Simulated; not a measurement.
# GaAs: single-point calculation (part 2 of 2)

Continued. System: GaAs (slab, 8 atoms in the cell). Method: DFT PBEsol, scalar-relativistic, plane waves, PAW, no spin polarisation; cutoff 420 eV, 9×9×1 k-mesh, Gaussian smearing of 0.05 eV. The structure derives from an entry of the Crystallography Open Database. It belongs to a series of runs on one base structure; here: (1 1 1) slab cut from the bulk.

Geometry of the input (Å; fractional positions):
```
4.0010  0.0000  0.0000
-2.0005  3.4650  0.0000
0.0000  0.0000  25.6171
As 0.0000  0.0000  0.2928
Ga 0.3333  0.6667  0.3247
As 0.3333  0.6667  0.4203
Ga 0.6667  0.3333  0.4522
As 0.6667  0.3333  0.5478
Ga 0.0000  0.0000  0.5797
As 0.0000  0.0000  0.6753
Ga 0.3333  0.6667  0.7072
```

### Output, continued
```
--- Forces (eV/Å), atoms counted from 1 ---
  atom   1  As     0.00000000    -0.00000000    -0.11511774
  atom   2  Ga    -0.00000000     0.00000000    -0.27637235
  atom   3  As     0.00000000    -0.00000000     0.46487465
  atom   4  Ga    -0.00000000     0.00000000    -0.33747946
  atom   5  As     0.00000000    -0.00000000     0.33521601
  atom   6  Ga    -0.00000000     0.00000000    -0.46097645
  atom   7  As     0.00000000    -0.00000000     0.62497374
  atom   8  Ga    -0.00000000     0.00000000    -0.23511842
  max |Σ_I F_I| component: 1.64e-8 eV/Å
--- Stress (GPa, compression-positive) ---
       -0.395065      -0.000000       0.000000
       -0.000000      -0.395065       0.000000
        0.000000       0.000000       1.058218
  P = ⅓ Tr σ = 0.0894 GPa (0.894 kbar)
--- Band table (eV; the first three rows and the last of 12) ---
  k-point 0: bands = ["-34.1494", "-34.1313", "-34.1313", "-34.1060", "-34.1060", "-33.7703", "-33.7650", "-33.7650", "-33.7566", "-33.7566", "-33.3527", "-33.3493", "-33.3493", "-33.3407", "-33.3407", "-32.7248", "-32.7248", "-32.6874", "-32.6874", "-32.6779", "-13.6078", "-13.5532", "-13.5532", "-13.4948", "-13.4948", "-13.4705", "-13.3792", "-13.3792", "-13.3248", "-13.3248", "-13.0330", "-12.9456", "-12.9456", "-12.8892", "-12.8892", "-12.4871", "-12.3960", "-12.3960", "-12.3387", "-12.3387", "-11.1782", "-10.5425", "-9.9187", "-8.9937", "-4.6379", "-3.1237", "-1.2878", "0.3201", "0.3201", "0.8001", "0.8208", "0.8208", "1.3168", "1.3168", "2.1259", "2.1259", "2.2641", "2.4307", "3.0131", "3.4241", "3.6571", "5.3644", "5.3644", "5.5219", "5.8597", "5.8597", "6.2546", "6.2546"]
  k-point 1: bands = ["-34.1493", "-34.1313", "-34.1313", "-34.1060", "-34.1059", "-33.7703", "-33.7650", "-33.7649", "-33.7566", "-33.7565", "-33.3526", "-33.3493", "-33.3492", "-33.3407", "-33.3406", "-32.7249", "-32.7247", "-32.6874", "-32.6874", "-32.6778", "-13.6111", "-13.5558", "-13.5521", "-13.4959", "-13.4923", "-13.4667", "-13.3860", "-13.3772", "-13.3262", "-13.3233", "-13.0302", "-12.9521", "-12.9432", "-12.8906", "-12.8881", "-12.4837", "-12.4018", "-12.3938", "-12.3400", "-12.3373", "-11.0546", "-10.4250", "-9.8074", "-8.8814", "-4.5986", "-3.1461", "-1.5207", "-0.6222", "-0.3087", "0.0696", "0.1149", "0.6030", "0.9656", "1.1174", "1.5850", "1.9238", "2.3318", "3.2818", "3.7639", "4.0615", "4.5410", "5.0792", "5.5856", "5.6485", "5.7524", "6.0019", "6.2604", "6.4397"]
  k-point 2: bands = ["-34.1491", "-34.1315", "-34.1313", "-34.1060", "-34.1054", "-33.7700", "-33.7651", "-33.7647", "-33.7567", "-33.7563", "-33.3524", "-33.3494", "-33.3489", "-33.3408", "-33.3405", "-32.7249", "-32.7243", "-32.6875", "-32.6874", "-32.6776", "-13.6236", "-13.5565", "-13.5499", "-13.4987", "-13.4854", "-13.4610", "-13.3998", "-13.3729", "-13.3295", "-13.3184", "-13.0260", "-12.9653", "-12.9380", "-12.8940", "-12.8842", "-12.4770", "-12.4145", "-12.3890", "-12.3433", "-12.3331", "-10.7016", "-10.0924", "-9.4959", "-8.5652", "-4.5930", "-3.4567", "-2.5505", "-1.7435", "-1.6090", "-0.7854", "-0.4282", "0.1139", "0.1408", "0.6803", "1.4832", "1.5425", "2.1124", "3.5552", "3.9291", "4.2732", "4.7224", "5.2838", "5.9420", "6.2298", "6.2749", "6.6592", "6.8470", "7.1360"]
  k-point 11: bands = ["-34.1485", "-34.1317", "-34.1315", "-34.1053", "-34.1052", "-33.7695", "-33.7650", "-33.7647", "-33.7562", "-33.7562", "-33.3519", "-33.3491", "-33.3488", "-33.3405", "-33.3405", "-32.7242", "-32.7240", "-32.6877", "-32.6876", "-32.6770", "-13.6527", "-13.5526", "-13.5447", "-13.4977", "-13.4766", "-13.4644", "-13.4088", "-13.3735", "-13.3277", "-13.3130", "-13.0296", "-12.9744", "-12.9361", "-12.8924", "-12.8808", "-12.4685", "-12.4305", "-12.3876", "-12.3417", "-12.3290", "-9.3055", "-8.9780", "-8.5283", "-7.5106", "-5.2496", "-5.1003", "-4.6846", "-4.0590", "-2.6174", "-2.3409", "-1.9935", "-1.3012", "-1.0250", "-0.5148", "-0.1716", "1.6184", "1.8023", "4.2815", "4.3115", "5.0611", "5.7614", "6.6240", "6.6687", "7.2176", "7.5037", "7.5160", "8.0830", "8.4884"]
```

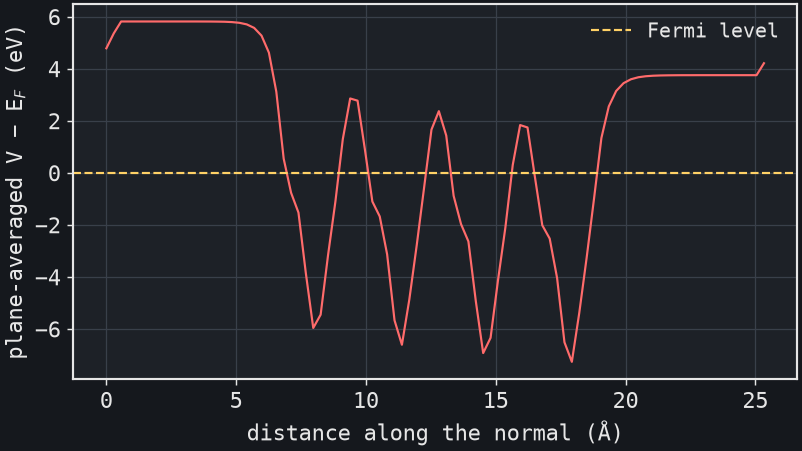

Figure 1. Plane average of the electrostatic potential energy of an electron across the cell, from the Fermi level. The vacuum level lies 3.76 eV above the Fermi level on the upper side and 5.82 eV on the lower.

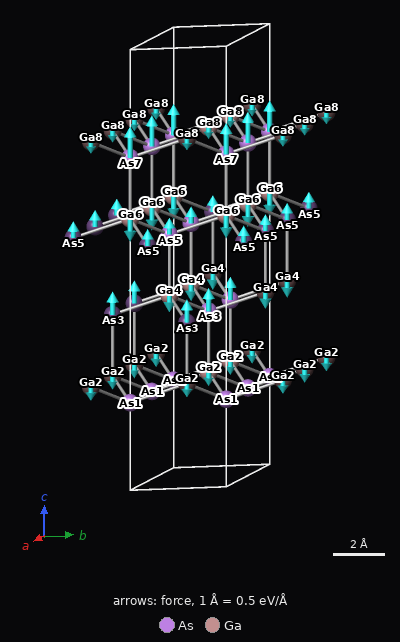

Figure 2. Forces on the atoms as teal arrows (ball-and-stick view of the 2 × 1 repeat of the cell, with the vacuum cut short, seen slightly off an axis; neighbours outside the cell are drawn fainter; atoms are numbered from 1 in the order of the input). The largest act on As7 (0.62 eV/Å); As3 (0.46 eV/Å); Ga6 (0.46 eV/Å); Ga4 (0.34 eV/Å), among others. The geometry is not a stationary point of this energy.

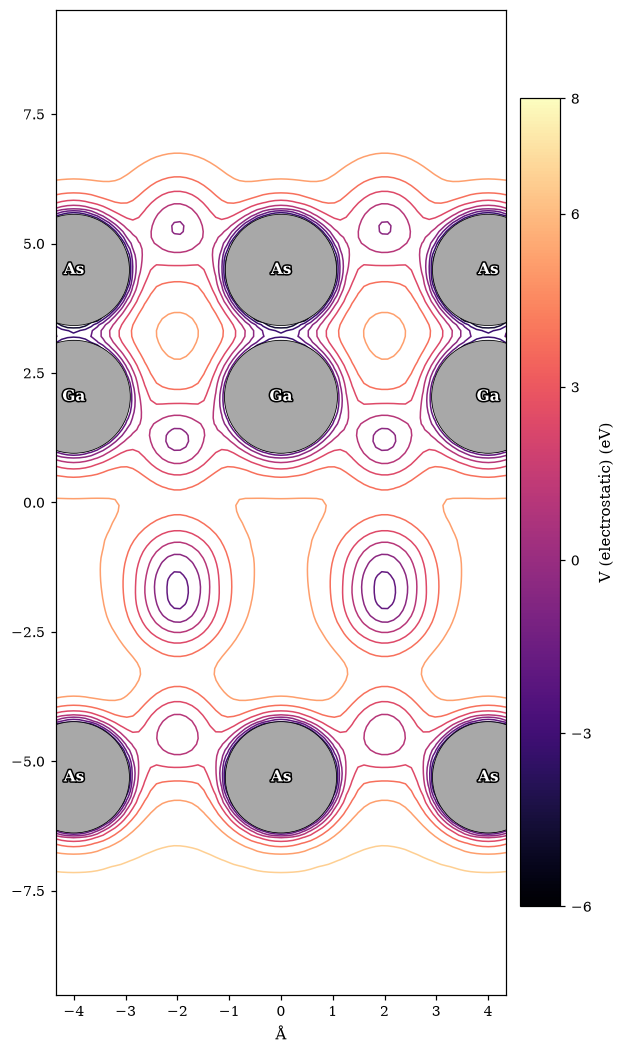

Figure 3. Electrostatic potential energy of an electron on the (010) plane of the calculation cell, a cut from vacuum to vacuum. Grey discs, where drawn, cover atomic cores. The plane passes through As and Ga nuclei. In a PAW calculation such maps are meaningful between the atoms, not at the nuclei.

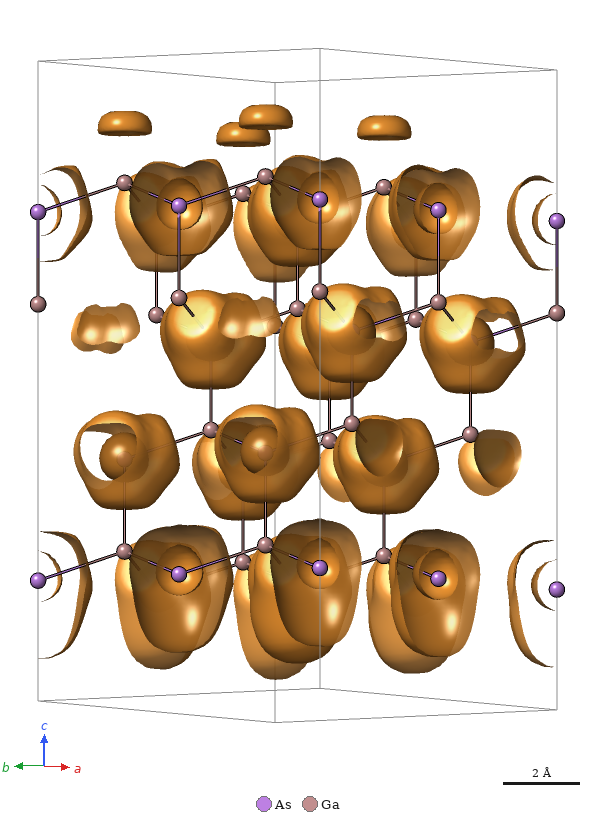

Figure 4. Isosurface of the electron localisation function at 0.55 (orange), seen at an oblique angle. Core shells and regions of very low density are left out. Sticks mark near contacts. Counts are for one cell; the picture repeats the cell along the surface.  Values along the shortest contacts: Ga–As (2.45 Å): the ELF peaks at about 0.75 between the atoms, as expected for localised, shared-pair bonding.

### Summary

| quantity | value |
| --- | --- |
| outcome | converged |
| electrons treated | 112 |
| free energy | −34225.2219 eV |
| work function, top face | 3.76 eV |
| work function, bottom face | 5.82 eV |
| Fermi energy | 1.788 eV |
| gap on the k-point mesh | none (metallic) |
| work function (upper face) | 3.76 eV |
| largest force (length of the vector) | 0.625 eV/Å |
| hardware | 1 thread of AMD EPYC (Zen 3), 32 GiB of memory available, shared host |
| wall time | 43 s |
| peak memory | 0.67 GiB |

### Notes

Warnings of the run: the exchange-correlation potential is rough where the density is thin.
